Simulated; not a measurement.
**Geometry relaxation, with input and output: NiSi8 (part 4 of 4)**

Continued. System: NiSi8 (slab, 9 atoms in the cell). Method: DFT LDA, scalar-relativistic, plane waves, PAW, PAW set soft_1, spin-polarised; cutoff 420 eV, 9×9×1 k-mesh, Gaussian smearing of 0.05 eV, collinear spins. The structure derives from a Materials Project entry. The input holds or restrains some coordinates.

Geometry of the input (Å; fractional positions):
```
3.8017  0.0000  0.0000
-1.9008  3.2924  0.0000
0.0000  0.0000  25.6355
Si 0.6667  0.3333  0.1560
Si 0.3333  0.6667  0.1870
Si 0.3333  0.6667  0.2787
Si 0.6667  0.3333  0.3096
Si 0.6667  0.3333  0.4012
Si 0.3333  0.6667  0.4316
Si 0.3333  0.6667  0.5253
Si 0.6667  0.3333  0.5514
Ni 0.6667  0.3333  0.6435
```

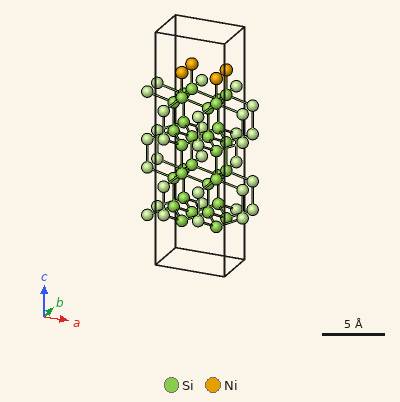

Fig. 1: The geometry at step 3 of the log (ball-and-stick view of the 2 × 2 repeat of the cell, with the vacuum cut short, seen slightly off an axis; neighbours outside the cell are drawn fainter).

### File populations.tsv
```
# site	symbol	l	j	q_up	q_dn
# orbitals = lowdin
# n_electrons = 50.000000
# spilling = 0.009329
0	Si	0_3S	-	0.713540	0.643636
0	Si	1_3P	-	1.555376	1.031873
1	Si	0_3S	-	0.605749	0.606084
1	Si	1_3P	-	1.390980	1.370201
2	Si	0_3S	-	0.623803	0.607223
2	Si	1_3P	-	1.392277	1.315657
3	Si	0_3S	-	0.611250	0.605070
3	Si	1_3P	-	1.386106	1.359583
4	Si	0_3S	-	0.607630	0.604385
4	Si	1_3P	-	1.372678	1.362098
5	Si	0_3S	-	0.611234	0.609247
5	Si	1_3P	-	1.373127	1.364906
6	Si	0_3S	-	0.617418	0.620183
6	Si	1_3P	-	1.370623	1.369278
7	Si	0_3S	-	0.637141	0.631392
7	Si	1_3P	-	1.389584	1.345507
8	Ni	0_3S	-	0.997618	0.997564
8	Ni	0_4S	-	0.459914	0.410124
8	Ni	1_3P	-	2.993784	2.993309
8	Ni	2_3D	-	4.833525	4.142863
```

### Trajectory as extended XYZ (Å, eV, eV/Å), 5 frames, from step=1 to step=5
```
9
Lattice="3.8017 0.0000 0.0000 -1.9008 3.2924 0.0000 0.0000 0.0000 25.6355" Properties=species:S:1:pos:R:3:forces:R:3 step=1 energy=-10637.33994
Si    1.9008    1.0975    4.0000    0.0000   0.0000   0.4647
Si    0.0000    2.1949    4.7928    0.0000   0.0000  -0.6235
Si    0.0000    2.1949    7.1443    0.0000   0.0000   0.1720
Si    1.9008    1.0975    7.9372    0.0000   0.0000  -0.0731
Si    1.9008    1.0975   10.2848    0.0000   0.0000  -0.0859
Si    0.0000    2.1949   11.0654    0.0000   0.0000   0.3117
Si    0.0000    2.1949   13.4658    0.0000   0.0000  -0.6067
Si    1.9008    1.0975   14.1355    0.0000   0.0000   1.9366
Ni    1.9008    1.0975   16.4955    0.0000   0.0000  -1.4960
9
Lattice="3.8017 0.0000 0.0000 -1.9008 3.2924 0.0000 0.0000 0.0000 25.6355" Properties=species:S:1:pos:R:3:forces:R:3 step=2 energy=-10637.53362
Si    1.9008    1.0975    4.0000    0.0000   0.0000   0.4764
Si    0.0000    2.1949    4.7928    0.0000   0.0000  -0.6397
Si    0.0000    2.1949    7.1443    0.0000   0.0000   0.1871
Si    1.9008    1.0975    7.9372    0.0000   0.0000  -0.0862
Si    1.9008    1.0975   10.2848    0.0000   0.0000  -0.0928
Si    0.0000    2.1949   11.0654    0.0000   0.0000   0.2668
Si    0.0000    2.1949   13.4482    0.0000   0.0000  -0.3310
Si    1.9008    1.0975   14.1838    0.0000   0.0000   1.0769
Ni    1.9008    1.0975   16.4043    0.0000   0.0000  -0.8574
9
Lattice="3.8017 0.0000 0.0000 -1.9008 3.2924 0.0000 0.0000 0.0000 25.6355" Properties=species:S:1:pos:R:3:forces:R:3 step=3 energy=-10637.58242
Si    1.9008    1.0975    4.0000    0.0000   0.0000   0.4787
Si    0.0000    2.1949    4.7928    0.0000   0.0000  -0.6469
Si    0.0000    2.1949    7.1443    0.0000   0.0000   0.1925
Si    1.9008    1.0975    7.9372    0.0000   0.0000  -0.0886
Si    1.9008    1.0975   10.2848    0.0000   0.0000  -0.1239
Si    0.0000    2.1949   11.0654    0.0000   0.0000   0.1562
Si    0.0000    2.1949   13.4215    0.0000   0.0000  -0.0287
Si    1.9008    1.0975   14.2236    0.0000   0.0000  -0.4480
Ni    1.9008    1.0975   16.2939    0.0000   0.0000   0.5087
9
Lattice="3.8017 0.0000 0.0000 -1.9008 3.2924 0.0000 0.0000 0.0000 25.6355" Properties=species:S:1:pos:R:3:forces:R:3 step=4 energy=-10637.59272
Si    1.9008    1.0975    4.0000    0.0000   0.0000   0.4727
Si    0.0000    2.1949    4.7928    0.0000   0.0000  -0.6370
Si    0.0000    2.1949    7.1443    0.0000   0.0000   0.1838
Si    1.9008    1.0975    7.9372    0.0000   0.0000  -0.0811
Si    1.9008    1.0975   10.2848    0.0000   0.0000  -0.1200
Si    0.0000    2.1949   11.0654    0.0000   0.0000   0.1960
Si    0.0000    2.1949   13.4259    0.0000   0.0000  -0.0032
Si    1.9008    1.0975   14.2339    0.0000   0.0000   0.0772
Ni    1.9008    1.0975   16.3549    0.0000   0.0000  -0.0886
9
Lattice="3.8017 0.0000 0.0000 -1.9008 3.2924 0.0000 0.0000 0.0000 25.6355" Properties=species:S:1:pos:R:3:forces:R:3 step=5 energy=-10637.59310
Si    1.9008    1.0975    4.0000    0.0000   0.0000   0.4737
Si    0.0000    2.1949    4.7928    0.0000   0.0000  -0.6386
Si    0.0000    2.1949    7.1443    0.0000   0.0000   0.1852
Si    1.9008    1.0975    7.9372    0.0000   0.0000  -0.0822
Si    1.9008    1.0975   10.2848    0.0000   0.0000  -0.1215
Si    0.0000    2.1949   11.0654    0.0000   0.0000   0.1841
Si    0.0000    2.1949   13.4244    0.0000   0.0000  -0.0005
Si    1.9008    1.0975   14.2317    0.0000   0.0000  -0.0033
Ni    1.9008    1.0975   16.3442    0.0000   0.0000   0.0029
```

### Summary

| quantity | value |
| --- | --- |
| outcome | converged under the restraints of the input |
| electrons treated | 50 |
| free energy | −10637.5931 eV |
| work function, top face | 4.05 eV |
| work function, bottom face | 4.90 eV |
| Fermi energy | 1.448 eV |
| gap on the k-point mesh | none (metallic) |
| net moment of the cell | 1.55 μB |
| integrated absolute moment | 1.60 μB |
| final volume | 320.87 Å³ |
| work function (upper face) | 4.05 eV |
| largest force (length of the vector) at the end, held atoms and coordinates included | 0.639 eV/Å |
| hardware | 2 threads of AMD EPYC (Zen 3), 189 GiB of memory available, shared host |
| wall time | 3.6 min (CPU time 6.9 min) |
| peak memory | 0.65 GiB |

The electronic state found may not be the lowest one. Notes on the run: a screening estimate came out negative during mixing; the PAW datasets were made with another functional.
